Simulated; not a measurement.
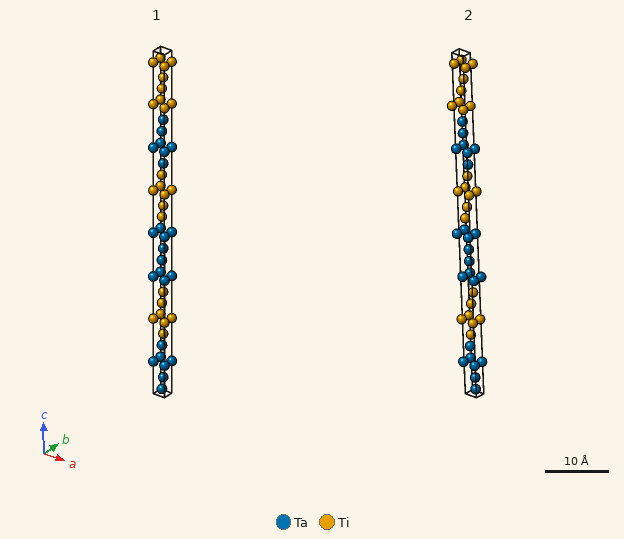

Two geometries of an interface cell of composition TaTi, drawn at one scale. One is the start of a relaxation, the other its converged end. The picture is a spheres-only view of the larger cell on standard axes (3 times the calculation's cell), seen slightly off an axis.

Level of theory: DFT PBE, scalar-relativistic, plane waves, PAW. (plane-wave cutoff 420 eV; k-point mesh 12 × 12 × 2; occupations gaussian; smearing width 0.1 eV; no spin polarisation; cell relaxed at fixed a, b, gamma; force threshold 0.02 eV/Å; at most 70 steps)

**Which geometry has the lower energy?**

Structure 2 is the relaxed one. Case: coherent stack. The largest moves relative to the cell, 0.39 Å, are those of Ti atoms. By element the largest moves are Ti 0.39 Å, Ta 0.38 Å. The drawn cell changes at constant volume: a = b unchanged at 2.986 Å, c 57.221 → 57.460 Å (+0.4 %), α 90.0° → 94.7°. Near-neighbour distances that change, for instance: Ta–Ta 2.986 → 2.740 Å, Ta–Ta 2.986 → 3.168 Å, Ta–Ti 2.941 → 2.808 Å, Ta–Ti 2.943 → 3.018 Å. After 10 accepted moves (13 points after the start) the energy has fallen by 0.128 eV per cell of the calculation. Largest force component: 0.12 eV/Å at the start, 0.006 eV/Å at the end. The pressure goes from −1.93 to −2.39 GPa. The line search rejected the trial steps at points 1, 11 of the run, counted from 0. At 1 point the geometry stayed and the basis and grid were re-selected for the new cell (energy shift of 0.8 meV per cell of the calculation at most each time). The run took 27 min on 1 thread of AMD EPYC 7571, with other jobs on the host, peak memory 0.87 GiB.
